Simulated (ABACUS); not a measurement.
## Electronic-structure run, with input and output: CsBr (part 2 of 2)

CsBr (2 atoms in the cell); Kohn-Sham DFT of a periodic cell, PBE, PseudoDojo NC SR 0.5 PBE stringent, no spin polarisation (ABACUS 3.10.1); cutoff 1360.57 eV, 6×6×6 k-mesh, fermi-dirac of 0.05 eV. The structure derives from a Materials Project entry.

What the program printed, continued
```
----------------------------------------------------------
 E_KohnSham     -317.7606400447      -4323.3553047346
 E_Harris       -317.7603081793      -4323.3507894749
 E_Fermi        0.4632578382         6.3029462425
----------------------------------------------------------

 LCAO ALGORITHM --------------- ION=   1  ELEC=   8--------------------------------

 Density error is 2.27244829335e-07
----------------------------------------------------------
     Energy           Rydberg                 eV
----------------------------------------------------------
 E_KohnSham     -317.7606400448      -4323.3553047363
 E_Harris       -317.7606523188      -4323.3554717326
 E_Fermi        0.4632655152         6.3030506938
----------------------------------------------------------

 LCAO ALGORITHM --------------- ION=   1  ELEC=   9--------------------------------

 Density error is 2.86673596673e-08
----------------------------------------------------------
     Energy           Rydberg                 eV
----------------------------------------------------------
 E_KohnSham     -317.7606400448      -4323.3553047363
 E_KS(sigma->0) -317.7606400448      -4323.3553047363
 E_Harris       -317.7606377315      -4323.3552732615
 E_band         -43.4280610321       -590.8690831282
 E_one_elec     -203.5360967306      -2769.2506642152
 E_Hartree      102.6149059945       1396.1474212595
 E_xc           -58.3914142654       -794.4559482880
 E_Ewald        -158.4480350433      -2155.7961134927
 E_entropy(-TS) 0.0000000000         0.0000000000
 E_descf        0.0000000000         0.0000000000
 E_exx          0.0000000000         0.0000000000
 E_Fermi        0.4632652447         6.3030470133
----------------------------------------------------------

 charge density convergence is achieved
 final etot is -4323.3553047 eV
 EFERMI = 6.3030470133 eV

 STATE ENERGY(eV) AND OCCUPATIONS    NSPIN == 1
 1/20 kpoint (Cartesian) = 0.0000 0.0000 0.0000 (2281 pws)
       1       -54.4575     0.00925926
       2       -54.4575     0.00925926
       3       -54.4575     0.00925926
       4       -54.4553     0.00925926
       5       -54.4553     0.00925926
       6       -16.0592     0.00925926
       7       -8.53715     0.00925926
       8       -2.65786     0.00925926
       9       -2.65786     0.00925926
      10       -2.65786     0.00925926
      11        3.79579     0.00925926
      12        3.79579     0.00925926
      13        3.79579     0.00925926
      14        8.25985    9.33156e-20
      15        8.72652    8.25259e-24
      16        8.72652    8.25259e-24
      17        12.8518    1.21593e-59
      18        12.8518    1.21593e-59
      19        12.8518    1.21593e-59
      20        17.1810        0.00000
      21        17.1810        0.00000
      22        19.9627        0.00000
      23        19.9627        0.00000

 2/20 kpoint (Cartesian) = 0.16667 0.0000 0.0000 (2296 pws)
       1       -54.4575      0.0555556
       2       -54.4575      0.0555556
       3       -54.4575      0.0555556
       4       -54.4553      0.0555556
       5       -54.4553      0.0555556
       6       -16.0475      0.0555556
       7       -8.53944      0.0555556
       8       -2.75730      0.0555556
       9       -2.63475      0.0555556
      10       -2.63475      0.0555556
      11        3.40119      0.0555556
      12        3.74974      0.0555556
      13        3.74974      0.0555556
      14        8.91816    1.07186e-24
      15        8.91817    1.07159e-24
      16        9.31969    3.48756e-28
      17        12.7507    5.51478e-58
      18        12.7507    5.51478e-58
      19        12.9948    4.17972e-60
      20        16.9141        0.00000
      21        17.2121        0.00000
      22        18.3603        0.00000
      23        18.3603        0.00000

 3/20 kpoint (Cartesian) = 0.33333 0.0000 0.0000 (2301 pws)
       1       -54.4575      0.0555556
       2       -54.4575      0.0555556
       3       -54.4575      0.0555556
       4       -54.4553      0.0555556
       5       -54.4553      0.0555556
       6       -16.0237      0.0555556
       7       -8.54544      0.0555556
       8       -2.93829      0.0555556
       9       -2.58748      0.0555556
      10       -2.58748      0.0555556
      11        2.78481      0.0555556
      12        3.65379      0.0555556
      13        3.65379      0.0555556
      14        9.39661    7.48869e-29
      15        10.2567    2.53588e-36
      16        10.7421    1.53900e-40
      17        12.6204    7.46294e-57
      18        12.6204    7.46294e-57
      19        13.3343    4.69856e-63
      20        16.3958        0.00000
      21        16.4357        0.00000
      22        17.1756        0.00000
      23        17.1756        0.00000

 4/20 kpoint (Cartesian) = 0.50000 0.0000 0.0000 (2329 pws)
       1       -54.4575      0.0277778
       2       -54.4575      0.0277778
       3       -54.4575      0.0277778
       4       -54.4553      0.0277778
       5       -54.4553      0.0277778
       6       -16.0117      0.0277778
       7       -8.54909      0.0277778
       8       -3.01998      0.0277778
       9       -2.56329      0.0277778
      10       -2.56329      0.0277778
      11        2.52463      0.0277778
      12        3.60391      0.0277778
      13        3.60391      0.0277778
      14        9.70857    7.30601e-32
      15        10.9688    8.27622e-43
      16        12.1810    2.44596e-53
      17        12.5936    6.37462e-57
      18        12.5936    6.37462e-57
      19        13.5434    3.58776e-65
      20        15.4420    1.15726e-81
      21        16.1477    8.59539e-88
      22        16.7425        0.00000
      23        16.7425        0.00000

 5/20 kpoint (Cartesian) = 0.16667 0.16667 0.0000 (2304 pws)
       1       -54.4575       0.111111
       2       -54.4575       0.111111
       3       -54.4575       0.111111
       4       -54.4553       0.111111
       5       -54.4553       0.111111
       6       -16.0361       0.111111
       7       -8.53468       0.111111
       8       -2.80250       0.111111
       9       -2.70011       0.111111
      10       -2.61354       0.111111
      11        3.27185       0.111111
      12        3.60624       0.111111
      13        3.72741       0.111111
      14        9.23559    3.74958e-27
      15        9.34811    3.95039e-28
      16        9.70002    3.46778e-31
      17        12.2635    1.87935e-53
      18        12.5676    4.28996e-56
      19        13.2717    3.28814e-62
      20        16.6456        0.00000
      21        17.0509        0.00000
      22        17.1424        0.00000
      23        17.7102        0.00000

 6/20 kpoint (Cartesian) = 0.33333 0.16667 0.0000 (2306 pws)
       1       -54.4575       0.222222
       2       -54.4575       0.222222
       3       -54.4575       0.222222
       4       -54.4553       0.222222
       5       -54.4553       0.222222
       6       -16.0131       0.222222
       7       -8.52627       0.222222
       8       -2.97629       0.222222
       9       -2.73087       0.222222
      10       -2.57026       0.222222
      11        2.89001       0.222222
      12        3.52158       0.222222
      13        3.67870       0.222222
      14        9.60710    4.44775e-30
      15        10.1990    3.21332e-35
      16        10.9001    2.61628e-41
      17        11.9876    9.35690e-51
      18        12.5241    2.04663e-55
      19        12.9455    4.47771e-59
      20        15.7730    1.23540e-83
      21        16.3955        0.00000
      22        17.1694        0.00000
      23        17.3937        0.00000

[... levels at 14 further k points ...]

 correction force for each atom along direction 1 is 2.72380e-14
 correction force for each atom along direction 2 is 8.93352e-15
 correction force for each atom along direction 3 is 1.43723e-14
------------------------------------------------------------------------------------------
 TOTAL-FORCE (eV/Angstrom)
------------------------------------------------------------------------------------------
                       Cs1         0.0000000000         0.0000000000         0.0000000000
                       Br1         0.0000000000         0.0000000000         0.0000000000
------------------------------------------------------------------------------------------

----------------------------------------------------------------
 TOTAL-STRESS (KBAR)
----------------------------------------------------------------
         6.6627292594         0.0000000000        -0.0000000000
         0.0000000000         6.6627292594         0.0000000000
        -0.0000000000         0.0000000000         6.6627292594
----------------------------------------------------------------
 TOTAL-PRESSURE: 6.662729 KBAR

 --------------------------------------------
 !FINAL_ETOT_IS -4323.3553047363320729 eV
 --------------------------------------------
```

Standard output
```
ABACUS v3.10.1

               Atomic-orbital Based Ab-initio Computation at UStc

%%%%%%%%%%%%%%%%%%%%%%%%%%%%%%%%%%%%%%%%%%%%%%%%%%%%%%%%%%%%%%%%%%%%%%%%%%%%%%%%%%%%%%%%%%%%%%%%%%%%%%%%%
 Warning: the number of valence electrons in pseudopotential > 1 for Cs: [Xe] 6s1
 Warning: the number of valence electrons in pseudopotential > 7 for Br: [Ar] 3d10 4s2 4p5
 Pseudopotentials with additional electrons can yield (more) accurate outcomes, but may be less efficient.
 If you're confident that your chosen pseudopotential is appropriate, you can safely ignore this warning.
%%%%%%%%%%%%%%%%%%%%%%%%%%%%%%%%%%%%%%%%%%%%%%%%%%%%%%%%%%%%%%%%%%%%%%%%%%%%%%%%%%%%%%%%%%%%%%%%%%%%%%%%%

 UNIFORM GRID DIM        : 54 * 54 * 54
 UNIFORM GRID DIM(BIG)   : 27 * 27 * 27
 ---------------------------------------------------------
 Self-consistent calculations for electrons
 ---------------------------------------------------------
 SPIN    KPOINTS         PROCESSORS  THREADS     NBASE
 1       20              4           4           37
 ---------------------------------------------------------
 Use Systematically Improvable Atomic bases
 ---------------------------------------------------------
 ELEMENT ORBITALS        NBASE       NATOM       XC
 Cs      3s2p2d-10au     19          1
 Br      2s2p2d-7au      18          1
 ---------------------------------------------------------
 Initial plane wave basis and FFT box
 ---------------------------------------------------------
 -------------------------------------------
 SELF-CONSISTENT :
 -------------------------------------------
 START CHARGE      : atomic
 ITER       ETOT/eV          EDIFF/eV         DRHO
 GE1     -4.32318301e+03   0.00000000e+00   3.7252e-02
 GE2     -4.32335333e+03  -1.70322327e-01   1.5986e-02
 GE3     -4.32335480e+03  -1.46784490e-03   7.9444e-03
 GE4     -4.32335529e+03  -4.99096737e-04   1.1916e-03
 GE5     -4.32335530e+03  -1.00841286e-05   1.3608e-04
 GE6     -4.32335530e+03  -3.17059217e-07   1.4818e-05
 GE7     -4.32335530e+03  -1.09404370e-08   3.8525e-06
 GE8     -4.32335530e+03  -1.70146766e-09   2.2724e-07
 GE9     -4.32335530e+03   0.00000000e+00   2.8667e-08
----------------------------------------------------------------
 TOTAL-STRESS (KBAR)
----------------------------------------------------------------
         6.6627292594         0.0000000000        -0.0000000000
         0.0000000000         6.6627292594         0.0000000000
        -0.0000000000         0.0000000000         6.6627292594
----------------------------------------------------------------
 TOTAL-PRESSURE: 6.662729 KBAR
```

File mulliken.txt
```
 0
CALCULATE THE MULLIkEN ANALYSIS FOR EACH ATOM
 Total charge:	26
Decomposed Mulliken populations
0                             Zeta of Cs              Spin 1
s                                      0              1.9982
s                                      1              0.1299
s                                      2             -0.0014
SUM OVER M+Zeta                                       2.1266

pz                                     0              1.9922
px                                     0              1.9958
py                                     0              1.9929
SUM OVER M                                            5.9809
pz                                     1              0.0051
px                                     1              0.0247
py                                     1              0.0166
SUM OVER M                                            0.0465
SUM OVER M+Zeta                                       6.0273

dz^2                                   0              0.0085
dxz                                    0              0.0507
dyz                                    0              0.0293
dx^2-y^2                               0              0.0151
dxy                                    0              0.0584
SUM OVER M                                            0.1620
dz^2                                   1              0.0040
dxz                                    1              0.0155
dyz                                    1              0.0110
dx^2-y^2                               1              0.0099
dxy                                    1              0.0189
SUM OVER M                                            0.0593
SUM OVER M+Zeta                                       0.2213

SUM OVER M+Zeta+L                                     8.3753

Total Charge on atom:                 Cs              8.3753


1                             Zeta of Br              Spin 1
s                                      0              1.9816
s                                      1              0.0064
SUM OVER M+Zeta                                       1.9880

pz                                     0              1.9152
px                                     0              1.8131
py                                     0              1.8814
SUM OVER M                                            5.6097
pz                                     1             -0.0018
px                                     1              0.0101
py                                     1              0.0041
SUM OVER M                                            0.0124
SUM OVER M+Zeta                                       5.6221

dz^2                                   0              2.0000
dxz                                    0              2.0000
dyz                                    0              2.0000
dx^2-y^2                               0              2.0000
dxy                                    0              2.0000
SUM OVER M                                           10.0000
dz^2                                   1              0.0033
dxz                                    1              0.0030
dyz                                    1              0.0016
dx^2-y^2                               1              0.0030
dxy                                    1              0.0037
SUM OVER M                                            0.0145
SUM OVER M+Zeta                                      10.0146

SUM OVER M+Zeta+L                                    17.6247

Total Charge on atom:                 Br             17.6247
```

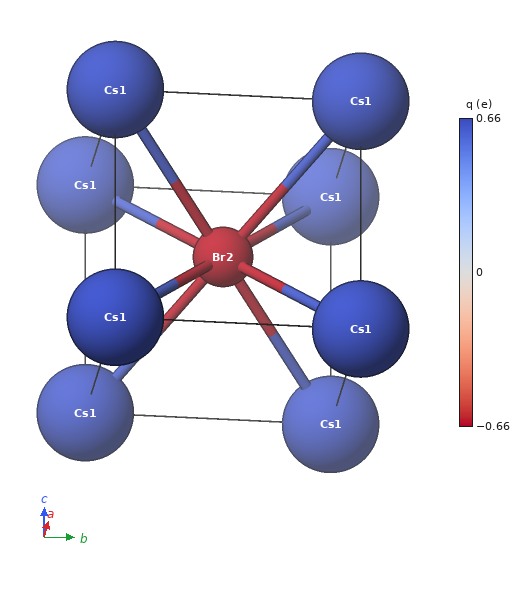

Fig. 1: Mulliken charges, as the colour of each atom (ball-and-stick view of the cell of the calculation, seen at an oblique angle; atoms are numbered from 1 in the order of the input). By element: Cs +0.62 and Br −0.62 e.

The run was set up as follows.

Input
```
INPUT_PARAMETERS
suffix              CsBr
calculation         scf
basis_type          lcao
pseudo_dir          ./
orbital_dir         ./
symmetry            1
dft_functional      pbe
ecutwfc             100
pseudo_rcut         10
nspin               1
nbands              23
ks_solver           genelpa
smearing_method     fd
smearing_sigma      0.00367493
scf_thr             1e-07
scf_nmax            100
mixing_type         broyden
mixing_beta         0.7
cal_force           1
cal_stress          1
out_mul             1
out_chg             1
```

File STRU
```
ATOMIC_SPECIES
Cs 132.9055 Cs.upf
Br 79.9040 Br.upf

NUMERICAL_ORBITAL
Cs_confined-atom_10au_3s2p2d.orb
Br_confined-atom_7au_2s2p2d.orb

LATTICE_CONSTANT
8.1742413144

LATTICE_VECTORS
1.0000000000 0.0000000000 0.0000000000
0.0000000000 1.0000000000 0.0000000000
0.0000000000 0.0000000000 1.0000000000

ATOMIC_POSITIONS
Cartesian

Cs
0.0
1
0.0000000000 0.0000000000 0.0000000000 1 1 1

Br
0.0
1
0.5000000000 0.5000000000 0.5000000000 1 1 1
```

File KPT
```
K_POINTS
0
Gamma
6 6 6 0 0 0
```

Run as:
```bash
OMP_NUM_THREADS=1 mpirun -np 4 abacus > log
```

Summary

| quantity | value |
| --- | --- |
| outcome | converged |
| space group (tolerance 0.01 Å) | Pm-3m (221) |
| electrons treated | 26 |
| free energy | −4323.3553 eV |
| Fermi energy of the self-consistent step | 6.303 eV |
| gap on the k-point mesh | 4.45 eV |
| pressure | 0.67 GPa |
| largest force (length of the vector) | under 0.001 eV/Å |
| hardware | 4 threads of Intel Xeon @ 2.50GHz (Skylake/Cascade Lake), 16 GiB of memory available, shared host |

Points of doubt noted for this run: home made orbitals.
